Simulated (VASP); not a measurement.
```xyz
4
Lattice="3.4615 0.0000 0.0000 0.0000 3.4615 0.0000 0.0000 0.0000 3.4615" Properties=species:S:1:pos:R:3 pbc="T T T"
Si    0.0000    0.0000    0.0000
Ni    0.0000    1.7307    1.7307
Ni    1.7307    0.0000    1.7307
Ni    1.7307    1.7307    0.0000
```

Space group Pm-3m.

These are results of Kohn-Sham DFT of a periodic cell, PBEsol, VASP PAW PBE potentials, recommended in VASP, not measurements.

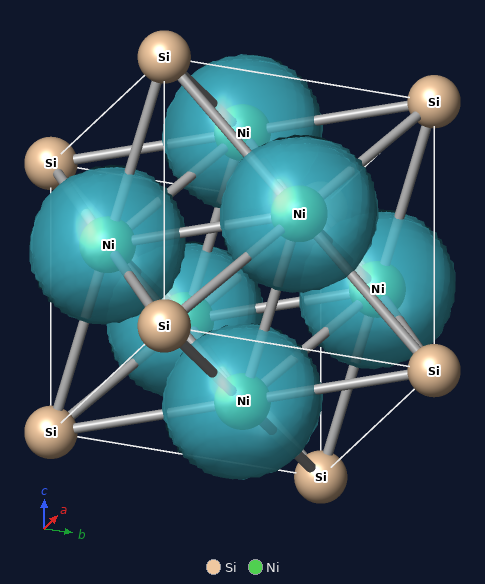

SiNi₃. Isosurface of the valence charge density (pseudo) at 0.5 e/Å³ (cyan), seen at an oblique angle. Sticks mark near contacts.

The density is the valence pseudo-density of a PAW calculation; it isn't the true density close to the nuclei.

> How is the density connected at this value?

At this value the density breaks into separate islands; it holds about 70 % of the electrons treated as valence. It bridges none of the near contacts. It is pinched off along the sampled Si–Ni (2.45 Å) and Ni–Ni (2.45 Å) contacts. On the grid the lowest density along these lines, outside the cores, is 0.37 e/Å³ (Si–Ni, 2.45 Å) and 0.35 e/Å³ (Ni–Ni, 2.45 Å).

The PBEsol single point behind this (4 atoms in its input) took 15 s of wall time on one MPI rank of Intel Xeon 6975P-C (Granite Rapids). Launch command: `mpirun -np 1 vasp_std > vasp.out`. The host was shared, so the time is rough.
